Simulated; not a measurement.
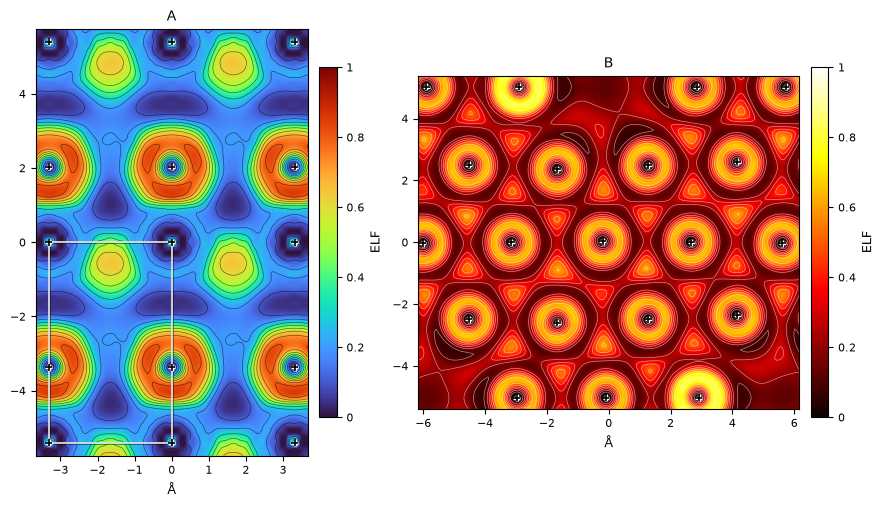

The electron localisation function of 2 systems, each on a plane through atoms (crosses mark nuclei in the plane).

Computed with DFT PBE, scalar-relativistic, plane waves, PAW.

System 1: ZrTi$_{14}$ (cell with a defect), the (111) plane of the calculation cell. Computed without spin polarisation.

```
Zr Ti
1.0
    -4.11204   -4.11204   -4.11204
    -4.11204    4.11204    4.11204
     4.11204    4.11204   -4.11204
Zr Ti
1 14
Direct
  0.51479 0.00000 0.48521
  0.25711 0.00000 0.74289
  0.74327 0.49842 0.75515
  0.75271 0.25777 0.00315
  0.48396 0.26107 0.24095
  0.25462 0.25777 0.50506
  0.02012 0.26107 0.77711
  0.00902 0.00000 0.99098
  0.75905 0.73893 0.51604
  0.49494 0.74223 0.74538
  0.49279 0.48977 0.99697
  0.24485 0.50158 0.25673
  0.00303 0.51023 0.50721
  0.22289 0.73893 0.97988
  0.99685 0.74223 0.24729
```

System 2: GaN, the (100) plane of the conventional cell. Space group P6₃mc; changed on purpose from its base cell (strain +0.030 along x and y, +0.030 along z, atoms carried along); computed pressure about −13 GPa in this cell.

```
CELL_PARAMETERS angstrom
3.31498 0.00000 0.00000
-1.65749 2.87086 0.00000
0.00000 0.00000 5.40032
ATOMIC_POSITIONS crystal
Ga 0.33333 0.66667 0.99913
Ga 0.66667 0.33333 0.49913
N 0.33333 0.66667 0.37587
N 0.66667 0.33333 0.87587
```

Which map belongs to which system?

Answer. Panel A is system 2, GaN: the plane holds Ga and N. Ga–N (2.03 Å): the ELF peaks at about 0.85 in the valence shell of N, 0.7 Å from its nucleus, and is about 0.45 at the midpoint. Panel B is system 1, ZrTi$_{14}$: the plane holds Zr and Ti. Ti–Ti (2.75 Å): the ELF is about 0.20 at the midpoint (no shared electron pair shows on this line).

Wall time of the runs: PBE single point (4 atoms), 1.6 s on 2 threads of AMD EPYC 9R45 (Zen 5); PBE relaxation (15 atoms), 75 s on 4 threads of Intel Xeon Platinum 8488C (Sapphire Rapids). Launch command of the longer: `dft run input.yaml --threads 4 --pin off --max-ram 8192MiB --backend cpu --events-out ev --progress --plain --runs-dir out`. This isn't a like-for-like benchmark. The hosts were shared, so the times are rough. The program was a development build.
